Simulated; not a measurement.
**Ru6H: geometry relaxation**

Ru6H (slab, 7 atoms in the cell), computed with DFT PBE, scalar-relativistic, plane waves, PAW, PAW set soft_1, no spin polarisation.

The structure derives from an entry of the Crystallography Open Database. The input holds or restrains some coordinates. Forces given for the steps count only the free coordinates. Figures and captions count atoms from 1; the log counts them from 0 in places.

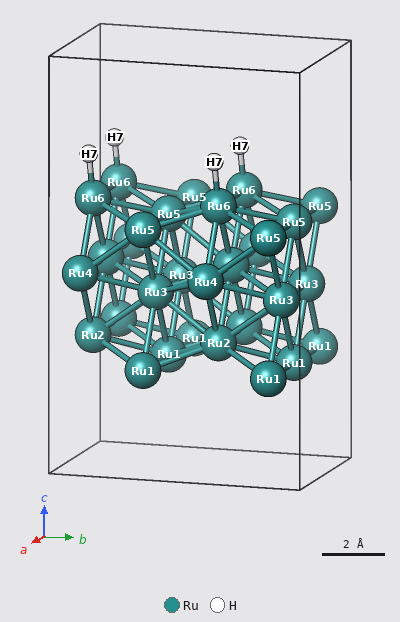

*The structure as given in the input (ball-and-stick view of the 2 × 2 repeat of the cell, with the vacuum cut short, seen slightly off an axis; atoms are numbered from 1 in the order of the input). An atom can appear more than once, as a periodic image.*

**Summary**

```json
{"quantity": "outcome", "value": "converged under the restraints of the input"}
{"quantity": "electrons treated", "value": "97"}
{"quantity": "free energy", "value": "−35284.0055 eV"}
{"quantity": "work function, top face", "value": "5.98 eV"}
{"quantity": "work function, bottom face", "value": "4.76 eV"}
{"quantity": "Fermi energy", "value": "4.304 eV"}
{"quantity": "gap on the k-point mesh", "value": "none (metallic)"}
{"quantity": "final volume", "value": "243.52 Å³"}
{"quantity": "work function (upper face)", "value": "5.98 eV"}
{"quantity": "largest force (length of the vector) at the end, held atoms and coordinates included", "value": "1.046 eV/Å"}
{"quantity": "hardware", "value": "4 threads of Intel Xeon (Granite Rapids), 32 GiB of memory available, shared host"}
{"quantity": "wall time", "value": "7.6 s (CPU time 29 s)"}
{"quantity": "peak memory", "value": "0.82 GiB"}
```

**Input file**
```yaml
crystal:
  lattice:
    - [2.7197977462, 0.0, 0.0]
    - [0.0, 4.296659764, 0.0]
    - [0.0, 0.0, 20.8383397922]
  atoms:
    - { symbol: Ru, position: [0.0, 0.75, 0.1919538716] }
    - { symbol: Ru, position: [0.5, 0.25, 0.2296314404] }
    - { symbol: Ru, position: [0.5, 0.75, 0.3049865779] }
    - { symbol: Ru, position: [0.0, 0.25, 0.3407382308] }
    - { symbol: Ru, position: [0.0, 0.75, 0.416857509] }
    - { symbol: Ru, position: [0.5, 0.25, 0.4481326193] }
    - { symbol: H, position: [0.6666666667, 0.25, 0.5232657663] }
basis:
  ecutwfc: 420
kpoints:
  mp_grid: { grid: [10, 6, 1] }
hamiltonian:
  xc: pbe
  pseudopotentials: { kind: paw, paw: { folder: soft_1 } }
scf:
  occupations: { method: gaussian, width: 0.1 }
output:
  forces: true
  eigenvalues: true
relax:
  adjacent_minimum: "off"
  f_tol: 0.025
  max_steps: 16
  constraints: [{ sites: [0, 1, 2, 3, 4, 5] }, { sites: [6], fix: xy }]
efield:
  axis: 3
  dipole_correction: true
  ramp_width: 0.04
```

Command:
```bash
dft run input.yaml --threads 4 --pin off --max-ram 12288MiB --backend cpu --events-out ev --progress --plain --runs-dir out
```

**The program's output**
```
Engine: dft, x86_64-unknown-linux-gnu
Pseudopotentials: kind: paw
Pseudopotential: Ru, paw, valence charge 16, recommended cutoff 420 eV (normal), [file]
Pseudopotential: H, paw, valence charge 1, recommended cutoff 420 eV (normal), [file]
Functional definition: PBE
  parameter kappa = 0.804
  parameter beta = 0.06672455060314922
  exchange = pbe_x(kappa = kappa, mu = beta*pi^2/3)
  correlation = pbe_c(beta = beta)
Crystal: 7 atoms, lattice volume = 243.518 Å³
Basis set: ecut = 420 eV, 4775 PW (Γ), exchange–correlation on 40×60×288 points (8 copies of the dense FFT grid, shifted against one another)
Bands: 59, of which v1, the nominal top of the filled ones, is band 49 counted from 1 (48 counted from 0)
Symmetry: 2 space group operations
Space group: Pm (ITA 6), of the structure as read, at distance tolerance 6.2e-5 Å
k-points: 24 of 60 (time reversal used)
Non-local potential: Ru, projectors of the file, l = 0: 3, l = 1: 2, l = 2: 2, l = 3: 1
Non-local potential: H, projectors of the file, l = 0: 2, l = 1: 1
PAW form: soft (Blöchl's): semilocal exchange-correlation on the pseudo side does not see the compensation charge
PAW one-centre angular grid: Ru, 590 points (default); XC on 64 Gauss nodes
PAW one-centre angular grid: H, 110 points (default); XC on 64 Gauss nodes
Initial density: superposition of atomic densities (neutral atoms: chi_scale 0, normalization atom)
Initial wavefunctions: pseudopotential atomic-orbital guess
Functional: x = pbe(κ = 0.804, μ = 0.2195149727645171), c = pbe(β = 0.06672455060314922)
SCF iter   1: F=—  HF=-35288.074438 eV  |F-HF|=—  |Δ(HF+E_count)|=         —  Δρ=7.22e-2  dr2=2.44e1  ethr=3.10e-3  p=-0.000 e·Å  D=-9.07e-7 V/Å  ΔV_dip=0.00 eV  dr2_dipole=6.11e0  V_vac-E_F(+/−)=5.96/5.96 eV  ⟨swp⟩=8.9  Hψ=6122  notcnv=0
efield: sawtooth ramp at fractional position 0.8376 (placed from the atoms, in the widest stretch of the axis that holds none; the zero of the levels goes with the place), width 0.0400; the density the first Hamiltonian is built on has a dipole p = -0.000 e·Å; the dipole correction subtracts the counter field D = -9.07e-7 V/Å, which shifts the + side's vacuum level by +0.00 eV against the − side's; the planar-averaged density in the ramp window peaks in size at 2.9e-6 e/Å³
preconditioner: auto → LDOS  [metal: Δε(μ)=0.029 eV  Ē_g=4.954 eV  σ=0.100 eV  W_gap=0.16  n_scr=46 (ndim 8)  ℏωp=16.7 eV  f_vac=0.563  D(μ)=6.76/eV (n_scr^D=36)  β→1.0]
SCF iter   2: F=—  HF=-35288.403906 eV  |F-HF|=—  |Δ(HF+E_count)|=   3.29e-1  Δρ=7.22e-2  dr2=2.02e1  ethr=3.10e-3  p=-0.153 e·Å  D=-1.14e-1 V/Å  ΔV_dip=2.37 eV  dr2_dipole=3.59e0  V_vac-E_F(+/−)=6.82/4.45 eV  ⟨swp⟩=4.0  Hψ=3904  notcnv=0  defer=53
SCF iter   3: F=—  HF=-35284.014345 eV  |F-HF|=—  |Δ(HF+E_count)|=    4.39e0  Δρ=6.18e-3  dr2=3.28e-1  ethr=3.10e-3  p=-0.066 e·Å  D=-4.89e-2 V/Å  ΔV_dip=1.02 eV  dr2_dipole=1.34e-1  V_vac-E_F(+/−)=6.09/5.07 eV  ⟨swp⟩=3.1  Hψ=3658  notcnv=0  defer=53
SCF iter   4: F=—  HF=-35284.009617 eV  |F-HF|=—  |Δ(HF+E_count)|=   4.73e-3  Δρ=3.04e-3  dr2=2.99e-2  ethr=3.38e-4  p=-0.078 e·Å  D=-5.78e-2 V/Å  ΔV_dip=1.20 eV  dr2_dipole=5.09e-4  V_vac-E_F(+/−)=6.02/4.81 eV  ⟨swp⟩=2.0  Hψ=2279  notcnv=0  defer=54
SCF iter   5: F=—  HF=-35284.004731 eV  |F-HF|=—  |Δ(HF+E_count)|=   4.89e-3  Δρ=9.38e-4  dr2=5.51e-3  ethr=3.09e-5  p=-0.077 e·Å  D=-5.72e-2 V/Å  ΔV_dip=1.19 eV  dr2_dipole=6.69e-4  V_vac-E_F(+/−)=6.00/4.81 eV  ⟨swp⟩=2.6  Hψ=2363  notcnv=0  defer=54
SCF iter   6: F=—  HF=-35284.004970 eV  |F-HF|=—  |Δ(HF+E_count)|=   2.39e-4  Δρ=4.95e-4  dr2=6.31e-4  ethr=5.68e-6  p=-0.077 e·Å  D=-5.75e-2 V/Å  ΔV_dip=1.20 eV  dr2_dipole=2.00e-5  V_vac-E_F(+/−)=5.99/4.79 eV  ⟨swp⟩=2.1  Hψ=1928  notcnv=0  defer=54
SCF iter   7: F=—  HF=-35284.005335 eV  |F-HF|=—  |Δ(HF+E_count)|=   3.65e-4  Δρ=9.55e-5  dr2=3.32e-5  ethr=6.50e-7  p=-0.078 e·Å  D=-5.79e-2 V/Å  ΔV_dip=1.21 eV  dr2_dipole=6.34e-6  V_vac-E_F(+/−)=5.98/4.77 eV  ⟨swp⟩=2.3  Hψ=2076  notcnv=0  defer=54
SCF iter   8: F=-35284.005348 eV  HF=-35284.005349 eV  |F-HF|=9.18e-7  |Δ(HF+E_count)|=   1.33e-5  Δρ=3.20e-5  dr2=6.09e-6  ethr=1.61e-8  p=-0.078 e·Å  D=-5.82e-2 V/Å  ΔV_dip=1.21 eV  dr2_dipole=2.97e-6  V_vac-E_F(+/−)=5.98/4.77 eV  ⟨swp⟩=14.6  Hψ=6997  notcnv=0
SCF 1 converged in 8 iterations: F = -35284.005348 eV  dr2 = 6.09e-6
  greatest PAW one-centre occupation: 1.000 electrons in one spin orbital (limit 2), on the Ru atom at site 5 (counted from 0), in its partial waves of l = 0
relax step   1: F+E_penalty+E_count = -35284.00534774 eV  Δ(F+E_penalty+E_count) = +0.000e0 eV  max|allowed force component| = 5.685e-2 eV/Å  Δτ_max = 0.0000 Å  (8 SCF iters, dr2 threshold 1.56e-5 eV, accepted)
Initial density: handed on by an earlier stage of this run
Initial wavefunctions: those handed on with the density
iter 1 solved again at ethr=5.49e-7 eV; its pass at ethr=3.10e-3 eV (dr2=5.32e-4 eV) is discarded
SCF iter   1: F=—  HF=-35284.005554 eV  |F-HF|=—  |Δ(HF+E_count)|=         —  Δρ=2.42e-4  dr2=5.25e-4  ethr=5.49e-7  p=-0.078 e·Å  D=-5.82e-2 V/Å  ΔV_dip=1.21 eV  dr2_dipole=1.20e-4  V_vac-E_F(+/−)=5.98/4.76 eV  ⟨swp⟩=1.9  Hψ=3568  notcnv=0
efield: sawtooth ramp at fractional position 0.8376 (handed on by an earlier solve), width 0.0400; the density the first Hamiltonian is built on has a dipole p = -0.078 e·Å; the dipole correction subtracts the counter field D = -5.82e-2 V/Å, which shifts the + side's vacuum level by +1.21 eV against the − side's; the planar-averaged density in the ramp window peaks in size at 3.4e-6 e/Å³
preconditioner: auto → LDOS  [metal: Δε(μ)=0.004 eV  Ē_g=4.551 eV  σ=0.100 eV  W_gap=0.02  n_scr=46 (ndim 8)  ℏωp=16.7 eV  f_vac=0.574  D(μ)=8.59/eV (n_scr^D=56)  β→1.0]
SCF iter   2: F=—  HF=-35284.005531 eV  |F-HF|=—  |Δ(HF+E_count)|=   2.32e-5  Δρ=6.70e-5  dr2=1.44e-5  ethr=5.41e-7  p=-0.079 e·Å  D=-5.85e-2 V/Å  ΔV_dip=1.22 eV  dr2_dipole=5.34e-8  V_vac-E_F(+/−)=5.98/4.76 eV  ⟨swp⟩=2.0  Hψ=1620  notcnv=0
SCF iter   3: F=—  HF=-35284.005488 eV  |F-HF|=—  |Δ(HF+E_count)|=   4.24e-5  Δρ=6.00e-5  dr2=1.68e-5  ethr=1.49e-8  p=-0.079 e·Å  D=-5.85e-2 V/Å  ΔV_dip=1.22 eV  dr2_dipole=1.23e-9  V_vac-E_F(+/−)=5.98/4.76 eV  ⟨swp⟩=3.0  Hψ=2913  notcnv=0
SCF iter   4: F=—  HF=-35284.005485 eV  |F-HF|=—  |Δ(HF+E_count)|=   3.19e-6  Δρ=1.35e-5  dr2=1.26e-6  ethr=1.49e-8  p=-0.079 e·Å  D=-5.85e-2 V/Å  ΔV_dip=1.22 eV  dr2_dipole=6.58e-8  V_vac-E_F(+/−)=5.98/4.76 eV  ⟨swp⟩=2.1  Hψ=2127  notcnv=0
SCF iter   5: F=-35284.005485 eV  HF=-35284.005485 eV  |F-HF|=1.09e-7  |Δ(HF+E_count)|=   1.53e-7  Δρ=4.48e-6  dr2=9.15e-8  ethr=1.03e-10  p=-0.079 e·Å  D=-5.85e-2 V/Å  ΔV_dip=1.22 eV  dr2_dipole=9.28e-9  V_vac-E_F(+/−)=5.98/4.76 eV  ⟨swp⟩=8.8  Hψ=7509  notcnv=0
SCF 2 converged in 5 iterations: F = -35284.005485 eV  dr2 = 9.15e-8
relax step   2: F+E_penalty+E_count = -35284.00548550 eV  Δ(F+E_penalty+E_count) = -1.378e-4 eV  max|allowed force component| = 1.101e-3 eV/Å  Δτ_max = 0.0047 Å  (5 SCF iters, accepted)
```

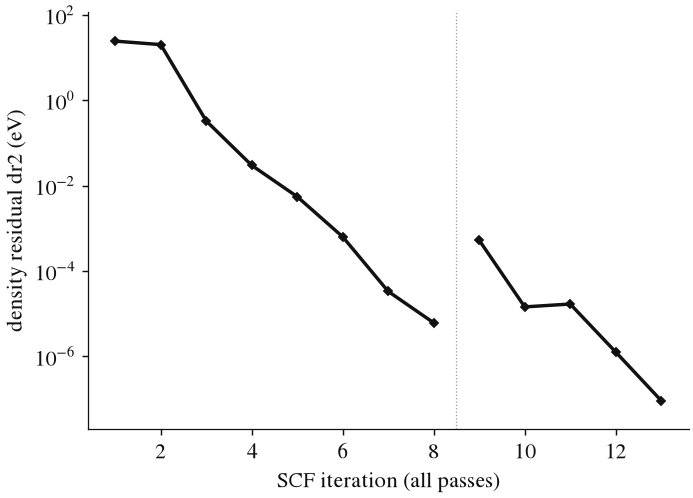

*Convergence of the self-consistent field: density residual dr2 against the SCF iteration. The dotted lines part the SCF passes of the relaxation: geometry steps, rejected trials and re-solves on a re-selected basis.*

The passes take 8 and 5 iterations.

```
SCF converged after 5 iterations
Free energy (F): -35284.005485 eV
Harris-Foulkes:  -35284.005485 eV  (|F-HF|=1.09e-7)
Internal energy: -35283.962553 eV  (E = F + TS)
E sigma→0 (E₀):  -35283.984019 eV
Entropy (-TS):   -0.042932 eV (-6.133 meV/atom)
Fermi energy:    4.304121 eV
Dipole field:    D = -0.058420 V/Å  (p = -0.078620 e·Å, saw-weighted, corrected)
Work function:   Φ+ = 5.9806 eV   Φ− = 4.7632 eV
Levels:          The Fermi level and band energies are counted from a zero that moves with the ramp; work functions are not
--- Per-component energies (eV) ---
  E_band       = -2138.755579
  E_kinetic    = 2763.996086
  E_local      = -121206.980231  (includes V_loc(G=0)·N_el)
  E_nonlocal   = 2482.372756
  E_hartree    = 58418.583140
  E_xc         = -1022.343381
  E_vxc        = -1292.360210  (∫ρ·V_xc dr)
  E_paw        = -21010.991278  (= ΣΔE_a)
  E_vpaw       = -1719.007702  (= ΣTr[D̂ρ^β])
  E_aug_tail   = 0.002853  (compensation charges beyond the density's cutoff)
  E_efield     = 0.002297  (sawtooth field / dipole correction)
  E_vefield    = -3.949297  (∫n·V_field dr)
  E_ewald      = 44291.395205
  E_smearing   = -0.042932  (= −TS)
  E_closure    = -0.000000  (closes the sum)
  Σ components = -35284.005485   (vs F -35284.005485, Δ=0.00e0)
--- Forces (eV/Å), atoms counted from 1 ---
  atom   1  Ru     0.03608325     0.00000000     0.99113766
  atom   2  Ru    -0.13506685     0.00000000    -0.68301997
  atom   3  Ru     0.01630196     0.00000000    -0.01383387
  atom   4  Ru    -0.40927852     0.00000000    -0.96299133
  atom   5  Ru     0.14745638     0.00000000    -0.10918121
  atom   6  Ru     0.08838626     0.00000000     0.77884494
  atom   7  H      0.25610620     0.00000000    -0.00110121
  max |Σ_I F_I| component: 1.45e-4 eV/Å
--- Band table (eV; the first three rows and the last of 24) ---
  k-point 0: bands = ["-68.8214", "-68.6635", "-68.5593", "-68.5411", "-68.2900", "-68.2236", "-39.2246", "-38.9725", "-38.9098", "-38.8290", "-38.7545", "-38.6146", "-38.4651", "-38.3665", "-38.3633", "-38.3218", "-38.3110", "-38.2794", "-38.1787", "-38.1453", "-38.0130", "-37.9919", "-37.9773", "-37.9176", "-2.9716", "-1.6584", "-1.4353", "-1.0917", "-1.0192", "-0.7056", "-0.5692", "0.2820", "1.0684", "1.4387", "1.5037", "1.6872", "2.1369", "2.1701", "2.2822", "2.4680", "2.5928", "2.6254", "2.7337", "2.8401", "2.9613", "3.0090", "3.1145", "3.5200", "3.8032", "3.8995", "3.9397", "4.3257", "5.4493", "5.5606", "5.7884", "5.8568", "6.1923", "6.3974", "6.9992"]
  k-point 1: bands = ["-68.8112", "-68.6713", "-68.5563", "-68.5387", "-68.2954", "-68.2267", "-39.1758", "-39.0087", "-38.9410", "-38.7748", "-38.6695", "-38.5985", "-38.4970", "-38.3899", "-38.3774", "-38.3158", "-38.3014", "-38.2721", "-38.1855", "-38.1459", "-38.0412", "-38.0332", "-37.9900", "-37.9254", "-2.6972", "-1.5474", "-1.4546", "-1.2005", "-1.0013", "-0.5321", "0.0158", "0.2689", "1.0426", "1.2327", "1.5370", "1.6359", "1.7703", "1.8927", "1.9867", "2.1984", "2.2732", "2.5085", "2.7183", "2.7756", "3.1573", "3.3951", "3.6728", "3.9480", "3.9981", "4.0457", "4.2216", "4.5803", "5.3124", "5.4808", "5.6748", "5.7394", "6.0378", "6.0917", "6.1632"]
  k-point 2: bands = ["-68.7846", "-68.6939", "-68.5488", "-68.5337", "-68.3068", "-68.2330", "-39.1091", "-39.0091", "-38.9404", "-38.7028", "-38.5571", "-38.5389", "-38.5118", "-38.4497", "-38.4187", "-38.3631", "-38.2785", "-38.2542", "-38.1998", "-38.1488", "-38.1191", "-38.0954", "-38.0190", "-37.9421", "-2.0106", "-1.5211", "-1.3037", "-0.9399", "-0.6920", "-0.2427", "0.0615", "0.4322", "0.4865", "0.9838", "1.2605", "1.4269", "1.6837", "1.8167", "1.9364", "2.1851", "2.3390", "2.3475", "2.6869", "2.8518", "3.3598", "3.6927", "3.8900", "4.0743", "4.1607", "4.1827", "4.6905", "4.7098", "5.0029", "5.3527", "5.4448", "5.4629", "5.7458", "5.8461", "6.1042"]
  k-point 23: bands = ["-68.7079", "-68.6545", "-68.4996", "-68.4845", "-68.2667", "-68.1875", "-39.2086", "-39.1861", "-39.0365", "-38.9886", "-38.8653", "-38.8462", "-38.5546", "-38.5443", "-38.5208", "-38.4846", "-38.3564", "-38.3494", "-38.2356", "-38.2122", "-38.2039", "-38.1498", "-38.0986", "-38.0955", "-1.3575", "-1.3475", "-1.1958", "-1.1322", "-0.5429", "-0.3031", "-0.1052", "0.1976", "0.2519", "0.4890", "0.8016", "1.1099", "1.8035", "2.5275", "2.7122", "2.8560", "2.8627", "3.1619", "3.3496", "3.4411", "3.9015", "4.3066", "4.6175", "4.8842", "5.2719", "5.4509", "5.4793", "5.7146", "6.0371", "6.1255", "6.8106", "7.6522", "7.9457", "8.4608", "8.8311"]
--- Relaxed structure (2 steps of the walk, 2 accepted, 0 SCFs on fresh bases) ---
  F+E_penalty+E_count = -35284.00548550 eV   max|allowed force component| = 1.101e-3 eV/Å
  atoms:
    - { symbol: Ru, position: [0.0, 0.75, 0.19195387159999996] }
    - { symbol: Ru, position: [0.5, 0.25, 0.22963144039999997] }
    - { symbol: Ru, position: [0.5, 0.75, 0.3049865779] }
    - { symbol: Ru, position: [0.0, 0.25, 0.3407382308] }
    - { symbol: Ru, position: [0.0, 0.75, 0.416857509] }
    - { symbol: Ru, position: [0.5, 0.25, 0.4481326193] }
    - { symbol: H, position: [0.6666666667, 0.25, 0.5234913665819161] }
```

**Trajectory as extended XYZ (Å, eV, eV/Å), 2 frames, from step=1 to step=2**
```
7
Lattice="2.7198 0.0000 0.0000 0.0000 4.2967 0.0000 0.0000 0.0000 20.8383" Properties=species:S:1:pos:R:3:forces:R:3 step=1 energy=-35284.00535
Ru    0.0000    3.2225    4.0000    0.0361   0.0000   0.9912
Ru    1.3599    1.0742    4.7851   -0.1350   0.0000  -0.6819
Ru    1.3599    3.2225    6.3554    0.0160   0.0000  -0.0139
Ru    0.0000    1.0742    7.1004   -0.4124   0.0000  -0.9682
Ru    0.0000    3.2225    8.6866    0.1484   0.0000  -0.1075
Ru    1.3599    1.0742    9.3383    0.0756   0.0000   0.7238
H     1.8132    1.0742   10.9040    0.2713   0.0000   0.0568
7
Lattice="2.7198 0.0000 0.0000 0.0000 4.2967 0.0000 0.0000 0.0000 20.8383" Properties=species:S:1:pos:R:3:forces:R:3 step=2 energy=-35284.00549
Ru    0.0000    3.2225    4.0000    0.0361   0.0000   0.9911
Ru    1.3599    1.0742    4.7851   -0.1351   0.0000  -0.6830
Ru    1.3599    3.2225    6.3554    0.0163   0.0000  -0.0138
Ru    0.0000    1.0742    7.1004   -0.4093   0.0000  -0.9630
Ru    0.0000    3.2225    8.6866    0.1475   0.0000  -0.1092
Ru    1.3599    1.0742    9.3383    0.0884   0.0000   0.7788
H     1.8132    1.0742   10.9087    0.2561   0.0000  -0.0011
```

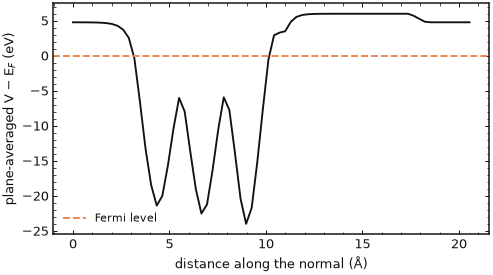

*Plane average of the electrostatic potential energy of an electron across the cell, from the Fermi level.*

The vacuum level lies 5.98 eV above the Fermi level on the upper side and 4.76 eV on the lower.

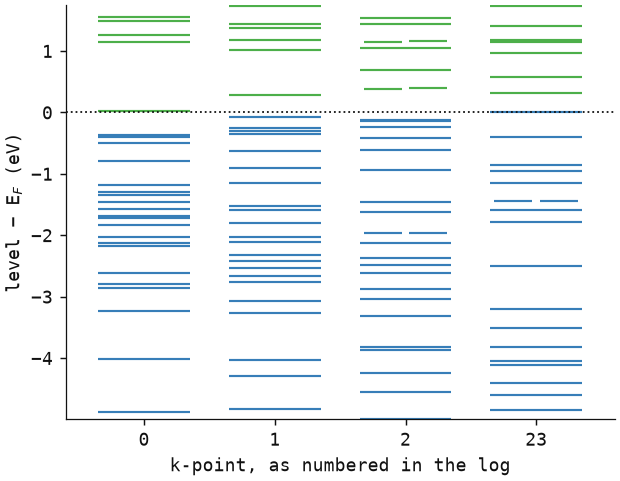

*Kohn–Sham levels near the Fermi level (dotted) at the few k-points that the log prints; levels within 0.02 eV of each other stand side by side.*

The system is metallic on the full mesh.
